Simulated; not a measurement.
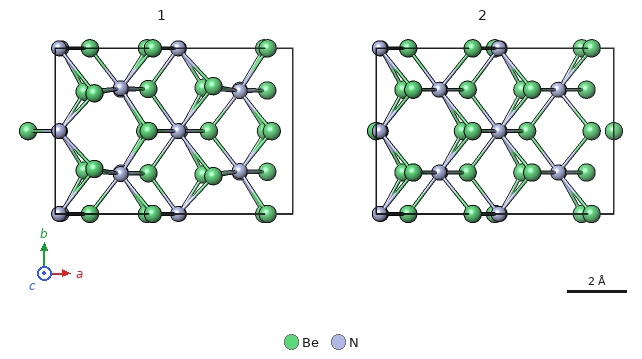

Two geometries of a defect cell of composition Be11N8 (cell charge −2) (started half-way along a vacancy jump, in the symmetry of that start), drawn at one scale. One is the start of a relaxation, the other its converged end. Style: ball-and-stick. Shown: the conventional cell (2 times the calculation's cell) (origin shifted), along the c axis. Lengths and directions refer to the drawn axes.

All numbers below come from an electronic-structure code, DFT PBEsol, scalar-relativistic, plane waves, PAW. (plane-wave cutoff 420 eV; k-point mesh 6 × 6 × 4; occupations gaussian; smearing width 0.05 eV; no spin polarisation; atoms relaxed in a fixed cell; force threshold 0.02 eV/Å; at most 60 steps)

**Which geometry has the lower energy?**

Structure 1 is the relaxed one. After 7 geometry steps the energy has fallen by 4.276 eV per cell of the calculation. Largest force component: 12 eV/Å at the start, 0.0025 eV/Å at the end. A Be atom moves most: 0.93 Å along [−1 0 −1]. By element the largest moves are Be 0.93 Å, N 0.10 Å. The lattice vectors keep their values. Among the contacts that change: Be–N 2.355 → 1.700 Å, Be–N 1.654 → 2.112 Å, Be–N 1.236 → 1.598 Å, Be–N 2.190 → 2.005 Å. New bonds form: Be–N (2.36 → 1.70 Å). Among the angles between lasting bonds that change: N–Be–N 168.2° → 106.6°, Be–N–Be 138.5° → 102.9°, Be–N–Be 146.7° → 120.4°. The run took 4.5 min on 4 threads of Arm Neoverse N1 (shared host), peak memory 0.77 GiB.

Limits of the set-up: the periodic images lie only 5.7 Å apart, so the values are limited by the cell's size; the cell is charged, on a uniform background, and energies carry no finite-size correction.
